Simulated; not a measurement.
# TiCo: what the fields show

```cif
data_structure
_symmetry_space_group_name_H-M 'P 1'
_symmetry_Int_Tables_number 1
_cell_length_a 2.9861
_cell_length_b 2.9861
_cell_length_c 3.1205
_cell_angle_alpha 90.000
_cell_angle_beta 90.000
_cell_angle_gamma 90.000
_cell_volume 27.82
loop_
_atom_site_label
_atom_site_type_symbol
_atom_site_fract_x
_atom_site_fract_y
_atom_site_fract_z
_atom_site_occupancy
Ti1 Ti 0.00000 0.00000 0.00000 1
Co1 Co 0.50000 0.50000 0.50000 1
```

Space group P4/mmm; a structure from a database of computed crystals, not necessarily the ambient phase; changed on purpose from its base cell (strain +0.0450 x Voigt [0, 1, 0, 0, 0, 0], atoms carried along); computed pressure about −7 GPa in this cell; spin-polarised.

These are results of DFT PBE, scalar-relativistic, plane waves, PAW, not measurements.

The density is the valence pseudo-density of a PAW calculation; it isn't the true density close to the nuclei.

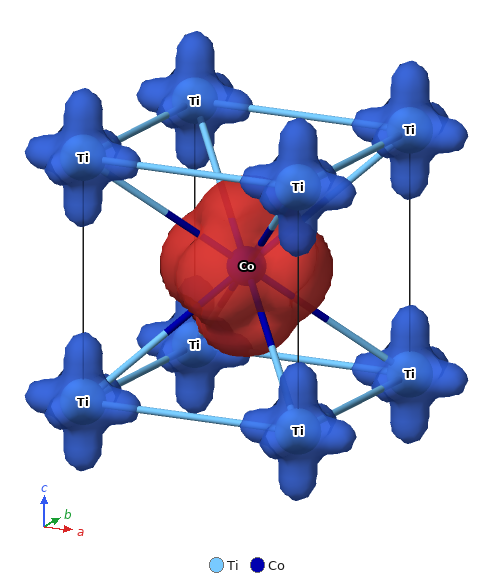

Figure 1. Isosurfaces of the magnetisation density (up minus down) at +0.02 (red) and −0.02 e/Å³ (blue), seen slightly off an axis. Sticks mark near contacts.

Q: Where is the spin, and how is it ordered?

A: The largest spin moments sit on Co: +1.0 μB in one cell of 2 atoms, with smaller moments on Ti (up to −0.06 μB): parallel main moments, as they must be, since the calculation's own cell holds one magnetic site. The cell of the calculation (2 atoms) carries 0.9 μB of net spin moment.

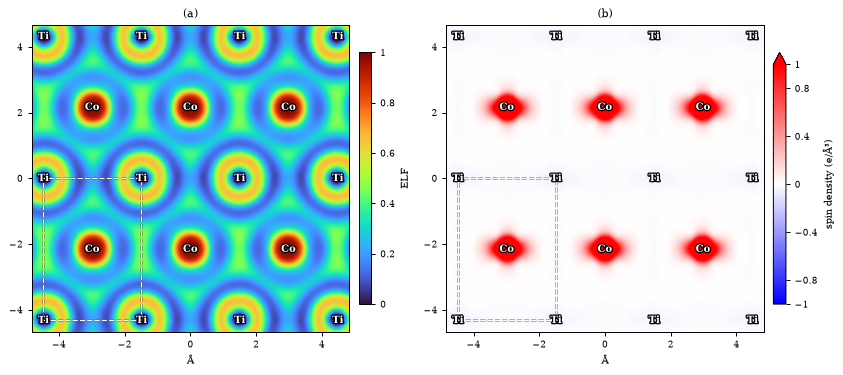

Figure 2. (a) ELF; (b) spin density on the (011̄) plane of the conventional cell.

Q: Interpret the plot.

A: The section cuts through Ti and Co sites. Ti–Co (2.63 Å): the ELF is about 0.25 at the midpoint; no localised pair shows between them. Co–Co (2.99 Å): the ELF is about 0.45 at the midpoint. Ti–Ti (2.99 Å): the ELF is about 0.20 at the midpoint (no localised pair shows between them). The features right at Ti and Co lie inside the PAW spheres, where the map follows smoothed inner orbitals and isn't to be read closely.

Q: Metal or insulator at this level of theory?

A: It is metallic or semimetallic at this level of theory: no gap opens.

Cost: the PBE single point behind this (2 atoms in its input) took 41 s of wall time on one thread of Intel Xeon Platinum 8259CL (Skylake/Cascade Lake), with a peak memory of 0.68 GiB. Command: `dft run input.yaml --threads 1 --pin off --max-ram 2560MiB --backend cpu --events-out ev --progress --plain --runs-dir out`. The host was shared, and the program was a development build.
